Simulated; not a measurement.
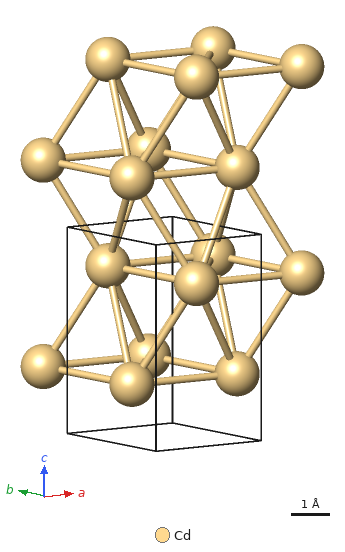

This is a symmetric starting cell of Cd. The picture is a ball-and-stick view of the cell of the calculation, repeated 2 × 2 × 2 with one cell outlined, seen from a free direction.

Theory: DFT LDA, scalar-relativistic, plane waves, PAW. Set-up: plane-wave cutoff 420 eV; k-point mesh 18 × 18 × 8; occupations gaussian; smearing width 0.1 eV; no spin polarisation.

Change: All lengths are scaled by −3.1 % (volume −9.0 %), the atoms keeping their fractional coordinates. No relaxation follows. The starting cell wasn't computed here and needn't be at equilibrium, so pressure and forces aren't due to the change alone.

Input
```yaml
crystal:
  lattice:
    - [2.8862891505, 0.0, 0.0]
    - [-1.4431445752, 2.499599727, 0.0]
    - [0.0, 0.0, 5.443053438]
  atoms:
    - { symbol: Cd, position: [0.3333333333, 0.6666666667, 0.25] }
    - { symbol: Cd, position: [0.6666666667, 0.3333333333, 0.75] }
basis:
  ecutwfc: 420
kpoints:
  mp_grid: { grid: [18, 18, 8] }
hamiltonian:
  xc: lda
scf:
  occupations: { method: gaussian, width: 0.1 }
output:
  forces: true
  stress: true
  eigenvalues: true
  populations: true
```

Launched with:
```bash
dft run input.yaml --threads 1 --pin off --max-ram 1331MiB --backend cpu --events-out ev --progress --plain --runs-dir out
```

### Predict the response.

The pressure is 1.6 GPa (not all of it need come from the change, since the unchanged cell can be under pressure at this level too). The principal stresses (compression positive) are 1.4 GPa along c and 1.7 GPa across it. All forces vanish by symmetry. Some distances before and after: Cd–Cd 3.294 → 3.191 Å, Cd–Cd 2.979 → 2.886 Å. The space group stays P6_3/mmc (No. 194).

The changed structure in the same view:

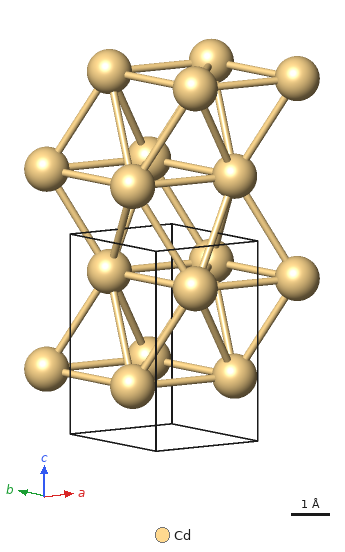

Run time: the LDA single point behind this (2 atoms in its input) took 16 s (wall time) on one thread (processor not recorded). The program was a development build.
